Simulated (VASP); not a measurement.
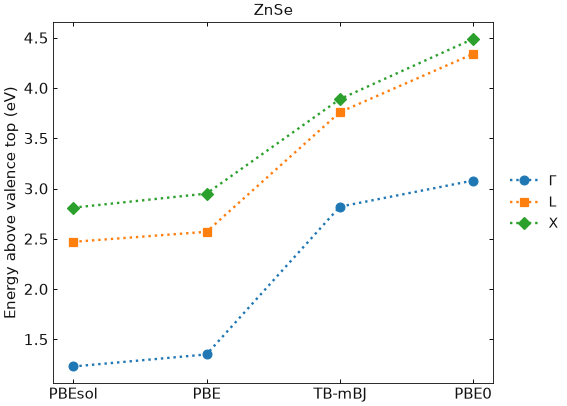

Lowest conduction level at each named k point, counted from the valence-band top at Γ, by several methods on one cell of zincblende ZnSe, space group F-43m, 2 atoms in the primitive cell; cubic a = 5.641 Å. All runs are without spin-orbit coupling and carry no moments.

| method | program | Γ (eV) | L (eV) | X (eV) |
| --- | --- | --- | --- | --- |
| PBEsol | VASP | 1.23 | 2.47 | 2.81 |
| PBE | VASP | 1.35 | 2.57 | 2.95 |
| TB-mBJ | VASP | 2.82 | 3.76 | 3.89 |
| PBE0 | VASP | 3.08 | 4.34 | 4.49 |

**One method is left out: G0W0@PBE. Predict its row. It was run as: PBE, VASP PAW PBE potentials, release 64 (Zn_GW, Se_GW), 4×4×4 k mesh, 500 eV cutoff, Gaussian smearing of 0.01 eV (VASP), G0W0 with GW iterations 1, cutoff of the response function 150 eV, frequency points 48 and empty bands 170.**

It starts from PBE, whose row gives 1.35 eV at Γ. G0W0@PBE gives 2.47 eV at Γ, 3.64 eV at L and 3.67 eV at X, which is +1.12 eV from PBE at Γ.

**Does G0W0@PBE shift these levels rigidly from PBE?**

The shifts are +1.12 eV at Γ, +1.07 eV at L and +0.72 eV at X, and at points that aren't plotted +0.78 eV (W): over the named points that both runs hold, a spread of 0.40 eV on a mean of 0.92 eV, so one shift doesn't describe them.

**How do the methods rank at Γ?**

From low to high: PBEsol 1.23, PBE 1.35, G0W0@PBE 2.47, TB-mBJ 2.82, PBE0 3.08 eV.

Settings. PBEsol: VASP PAW PBE potentials, release 64 (Zn, Se), 8×8×8 k mesh, 600 eV cutoff, Gaussian smearing of 0.03 eV (VASP). PBE: VASP PAW PBE potentials, release 64 (Zn, Se), 8×8×8 k mesh, 520 eV cutoff, Gaussian smearing of 0.03 eV (VASP 6.6.1). TB-mBJ: VASP PAW PBE potentials, release 64 (Zn, Se), 8×8×8 k mesh, 520 eV cutoff, Gaussian smearing of 0.03 eV (VASP). PBE0: VASP PAW PBE potentials, release 64 (Zn, Se), 8×8×8 k mesh, 520 eV cutoff, Gaussian smearing of 0.03 eV (VASP).

These are five of the 9 methods that were run on this cell. Spin-orbit coupling is left out, which matters for Se. PBE, G0W0@PBE, TB-mBJ and PBE0: the cell was derived from a database entry in an earlier step, so it needn't be the measured one. PBEsol, TB-mBJ and PBE0: the PAW data sets were made with another functional. LDA, GGA and most meta-GGA functionals understate gaps. G0W0@PBE: the k mesh is coarse, so the values aren't converged. G0W0@PBE: bands, screening cutoff and mesh are small and nothing is extrapolated, so the quasiparticle values aren't converged. TB-mBJ: this is a model potential built to give gaps, with no total energy. The GW values are at finite bands, cutoffs and mesh, short of the basis limit.

Time and hardware: 5 timed runs behind this (inputs of 2 atoms) took 3.2 s to 11 min of wall time each (median 48 s), on 1 to 8 MPI ranks of various AMD EPYC and Intel Xeon processors. Of these: PBE band structure, 3.2 s on 8 MPI ranks; PBEsol cell relaxation, 15 s on 4 MPI ranks; TB-mBJ band structure, 95 s on one MPI rank; PBE0 band structure, 11 min on 8 MPI ranks. Launch command of the longest: `mpirun -np 8 vasp_std > vasp.out`. The times give a sense of scale, and aren't a controlled comparison. The hosts were shared, so the times are rough.
